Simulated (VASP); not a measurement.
**A series of single points on WC**

System: WC (2 atoms in the cell).
Method: Kohn-Sham DFT of a periodic cell, PBE, VASP PAW PBE potentials, recommended, no spin polarisation (VASP 6.6.1).

The 7 runs differ only in the geometry, by an even scaling of the cell at fixed fractional positions. The structure derives from a Materials Project entry.

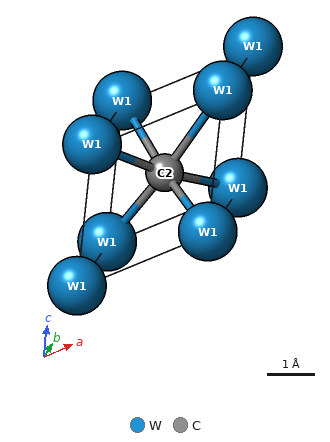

Figure 1. The structure of run 4 (ball-and-stick view of the cell of the calculation, seen slightly off an axis; atoms are numbered from 1 in the order of the input).

**INCAR of run 4**
```
ALGO = Normal
EDIFF = 1E-7
ENCUT = 520
GGA = PE
ISIF = 2
ISMEAR = -1
LASPH = True
LCHARG = False
LREAL = False
LWAVE = False
NBANDS = 16
NELM = 60
PREC = Accurate
SIGMA = 0.05
```

**KPOINTS of run 4**
```
k-points
0
Gamma
  10 10 10
```

**POSCAR of run 4**
```
WC
1.0
    0.0000000000      2.1926840000      2.1926840000
    2.1926840000      0.0000000000      2.1926840000
    2.1926840000      2.1926840000      0.0000000000
W C
1 1
Direct
    0.9988311900      0.9989275300      0.0242331400
    0.5011688100      0.5010724700      0.4757668600
```

Command:
```bash
cat potpaw_PBE.64/W_sv/POTCAR potpaw_PBE.64/C/POTCAR > POTCAR
mpirun -np 1 vasp_std > vasp.out
```

Lattice vectors (Å) and fractional positions of run 4:
```
   0.000000    2.192684    2.192684
   2.192684    0.000000    2.192684
   2.192684    2.192684    0.000000
W   0.998831  0.998928  0.024233
C   0.501169  0.501072  0.475767
```

Run 3 has the same physical settings and fractional positions; its lattice vectors (Å) are:
```
   0.000000    2.177968    2.177968
   2.177968    0.000000    2.177968
   2.177968    2.177968    0.000000
```

**Results, with one run withheld**

```tsv
run	volume per atom (Å³)	free energy per atom, from the lowest run given (meV)	pressure (GPa)
1	9.910	60.15	28.95
2	10.120	28.41	19.27
3	10.331	?	?
4	10.542	0.00	2.72
5	10.753	1.03	−4.33
6	10.964	10.84	−10.67
7	11.175	28.59	−16.37
```

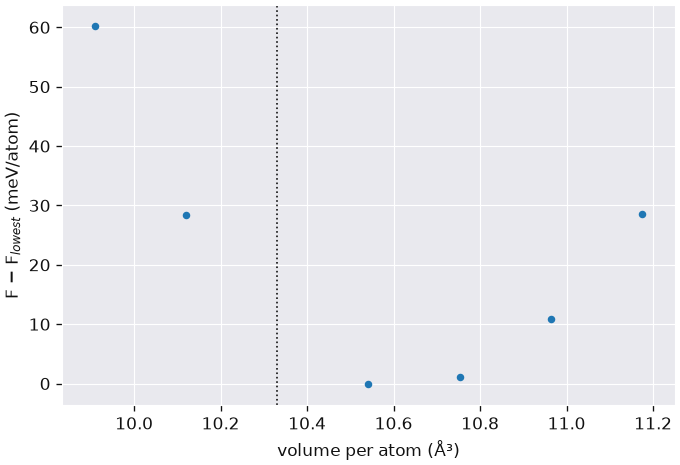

Figure 2. Free energy per atom of the runs given; the dotted line marks run 3.

Estimate the energy of run 3 from the others.

A cubic polynomial in V^(−2/3) (the Birch–Murnaghan form), fitted to the 6 runs given, misses them by at most 0.02 meV per atom. With x = V^(−2/3) − 0.20774 Å⁻², it reads F = −0.31542 + 1005.4 x + 6.2707e+05 x² + 7.4492e+05 x³ (meV per atom). At run 3 it gives 8.74 meV per atom, and the run itself gives 8.77. The slope of the fit gives a pressure −dF/dV of 10.65 GPa there, and the run prints 10.55 GPa. The two needn't agree exactly: the fit is approximate, and the printed stress carries an error of its own. The fit has its minimum at 10.623 Å³ per atom, where V d²F/dV² gives 359 GPa. Cell shape and fractional positions are held, so this is the stiffness under even scaling; the relaxed bulk modulus wasn't computed.

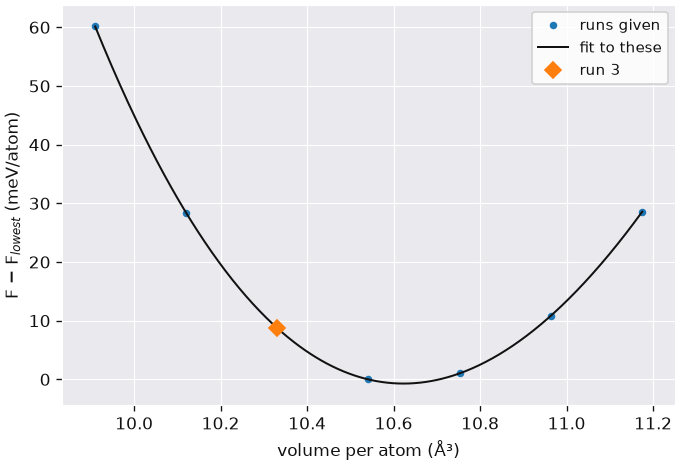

Figure 3. The fit and the withheld run.

**OSZICAR and lines of OUTCAR (run 3)**
```
N       E                     dE             d eps       ncg     rms          rms(c)
DAV:   1     0.111632650078E+03    0.11163E+03   -0.94233E+03 16160   0.125E+03
DAV:   2    -0.216937566270E+02   -0.13333E+03   -0.12868E+03 19720   0.340E+02
DAV:   3    -0.249692358151E+02   -0.32755E+01   -0.32628E+01 17360   0.503E+01
DAV:   4    -0.249857679000E+02   -0.16532E-01   -0.16531E-01 20960   0.405E+00
DAV:   5    -0.249858879998E+02   -0.12010E-03   -0.12010E-03 17456   0.326E-01    0.325E+01
DAV:   6    -0.215781417218E+02    0.34077E+01   -0.85826E+00 20056   0.279E+01    0.847E+00
DAV:   7    -0.215119308213E+02    0.66211E-01   -0.48613E-01 16296   0.558E+00    0.669E+00
DAV:   8    -0.214858232660E+02    0.26108E-01   -0.66966E-02 19176   0.220E+00    0.138E+00
DAV:   9    -0.214839994449E+02    0.18238E-02   -0.34328E-03 17888   0.472E-01    0.111E-01
DAV:  10    -0.214839507509E+02    0.48694E-04   -0.33936E-04 19456   0.199E-01    0.539E-02
DAV:  11    -0.214839517656E+02   -0.10147E-05   -0.99825E-06 18288   0.306E-02    0.101E-02
DAV:  12    -0.214839512413E+02    0.52425E-06   -0.12543E-06 18168   0.125E-02    0.838E-04
DAV:  13    -0.214839512489E+02   -0.76025E-08   -0.35965E-08 10904   0.199E-03
   1 F= -.21483951E+02 E0= -.21480848E+02  d E =-.620551E-02
[... from OUTCAR:]
  free energy    TOTEN  =       -21.48395125 eV
  energy without entropy =      -21.47774574  energy(sigma->0) =      -21.48084849
 E-fermi :  12.7039     XC(G=0): -13.8179     alpha+bet :-18.8307
  free  energy   TOTEN  =       -21.4839512489 eV
  energy  without entropy=      -21.4777457405  energy(sigma->0) =      -21.48084849
```

Notes: Spin–orbit coupling is left out, which matters for W.

Wall-clock times with 2 atoms in the input: PBE single point, 42 s; PBE equation of state (6 runs), 43 to 47 s each. They ran on one MPI rank of Intel Xeon 6975P-C (Granite Rapids). The times give a sense of scale, and aren't a controlled comparison. The hosts were shared with other jobs, which can slow a run.
